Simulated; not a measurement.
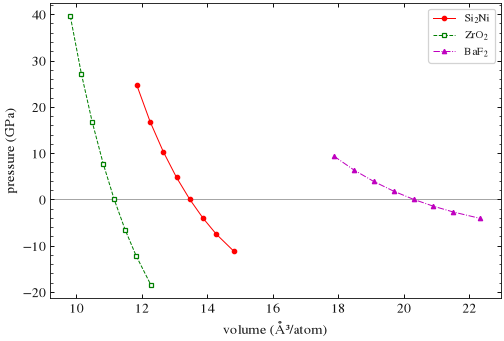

The plot gives the computed pressure against volume, with one curve for each compound, for BaF₂, Si₂Ni and ZrO₂ (all in space group Fm-3m (No. 225)).

Method: third-order Birch-Murnaghan fit to density functional energies at scaled volumes of the given relaxed cell, shape and atoms relaxed at each volume (as far as symmetry leaves them free); energies count from the fitted minimum; plane waves with PAW datasets, Γ-centred k mesh. Level: PBE, no spin polarisation.

- wave cutoff: 420 eV
- occupations: Gaussian

Settings that differ: Si2Ni: k mesh 14×14×14, smearing width 0.1 eV; ZrO2: k mesh 8×8×8, smearing width 0.02 eV; BaF2: k mesh 6×6×6, smearing width 0.02 eV.

Question: Order the curves by fitted equilibrium volume, smallest first.

Answer: ZrO₂ 11.16, Si₂Ni 13.47, BaF₂ 20.31 Å³/atom.

Question: Order the curves by fitted bulk modulus, smallest first.

Answer: BaF₂ 54, Si₂Ni 146, ZrO₂ 236 GPa.

Caveats: no spin polarisation, a magnetic state may lie lower (Si2Ni).

The computed values:

Si₂Ni:
```json
{"volume (Å³/atom)": "11.851", "pressure (GPa)": "24.63"}
{"volume (Å³/atom)": "12.255", "pressure (GPa)": "16.79"}
{"volume (Å³/atom)": "12.659", "pressure (GPa)": "10.29"}
{"volume (Å³/atom)": "13.063", "pressure (GPa)": "4.73"}
{"volume (Å³/atom)": "13.467", "pressure (GPa)": "0.01"}
{"volume (Å³/atom)": "13.871", "pressure (GPa)": "-4.04"}
{"volume (Å³/atom)": "14.275", "pressure (GPa)": "-7.49"}
{"volume (Å³/atom)": "14.813", "pressure (GPa)": "-11.19"}
```

ZrO₂:
```json
{"volume (Å³/atom)": "9.818", "pressure (GPa)": "39.52"}
{"volume (Å³/atom)": "10.153", "pressure (GPa)": "27.19"}
{"volume (Å³/atom)": "10.488", "pressure (GPa)": "16.67"}
{"volume (Å³/atom)": "10.823", "pressure (GPa)": "7.69"}
{"volume (Å³/atom)": "11.157", "pressure (GPa)": "0.01"}
{"volume (Å³/atom)": "11.492", "pressure (GPa)": "-6.56"}
{"volume (Å³/atom)": "11.827", "pressure (GPa)": "-12.17"}
{"volume (Å³/atom)": "12.273", "pressure (GPa)": "-18.40"}
```

BaF₂:
```json
{"volume (Å³/atom)": "17.869", "pressure (GPa)": "9.36"}
{"volume (Å³/atom)": "18.478", "pressure (GPa)": "6.38"}
{"volume (Å³/atom)": "19.088", "pressure (GPa)": "3.88"}
{"volume (Å³/atom)": "19.697", "pressure (GPa)": "1.78"}
{"volume (Å³/atom)": "20.306", "pressure (GPa)": "0.01"}
{"volume (Å³/atom)": "20.915", "pressure (GPa)": "-1.48"}
{"volume (Å³/atom)": "21.524", "pressure (GPa)": "-2.73"}
{"volume (Å³/atom)": "22.337", "pressure (GPa)": "-4.10"}
```

Wall-clock times with 3 atoms in the input, where recorded: PBE single point (21 runs), 0.98 to 3.4 s each; PBE cell relaxation (3 runs), 6.3 to 19 s each. They ran on one thread of various AMD EPYC and Arm Neoverse processors. Launch command of the longest: `dft run input.yaml --threads 1 --pin off --max-ram 2560MiB --backend cpu --events-out ev --progress --plain --runs-dir out`. Each time covers all that its run computed. The hosts were shared, and the program was a development build.
